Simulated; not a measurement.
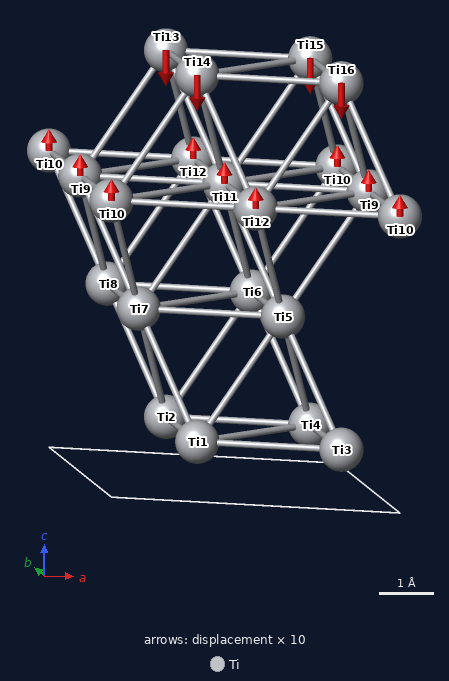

A constrained relaxation of a slab of composition Ti (cut from the Fm-3m phase). The starting structure is drawn; red arrows show the displacements, 10 times their true length.

The picture is a ball-and-stick view of the cell of the calculation, outlined in the plane, without the vacuum, seen slightly off an axis.

Case: clean slab, lower half held. The slab is the (1 1 1) face of Ti. 8 atoms are held fixed.

Method: DFT PBE+D3(BJ), scalar-relativistic, plane waves, PAW. (plane-wave cutoff 420 eV; k-point mesh 6 × 6 × 1; occupations gaussian; smearing width 0.1 eV; no spin polarisation; dipole correction; atoms relaxed in a fixed cell; force threshold 0.03 eV/Å; at most 70 steps)

**What happened in the run?**

The largest moves, 0.069 Å, are those of Ti13, Ti14, Ti15 and Ti16. Ti13 goes along the normal (−c). The lattice vectors keep their values. Among the contacts that change: Ti10–Ti14 2.855 → 2.766 Å, Ti5–Ti11 2.855 → 2.889 Å. After 3 geometry steps the energy has fallen by 86.8 meV per cell of the calculation. The largest force component left free by the constraints goes from 0.42 to 0.011 eV/Å. The run took 65 s on 2 threads of Intel(R) Xeon(R) 6975P-C (Granite Rapids), with other jobs on the host, peak memory 1.4 GiB.
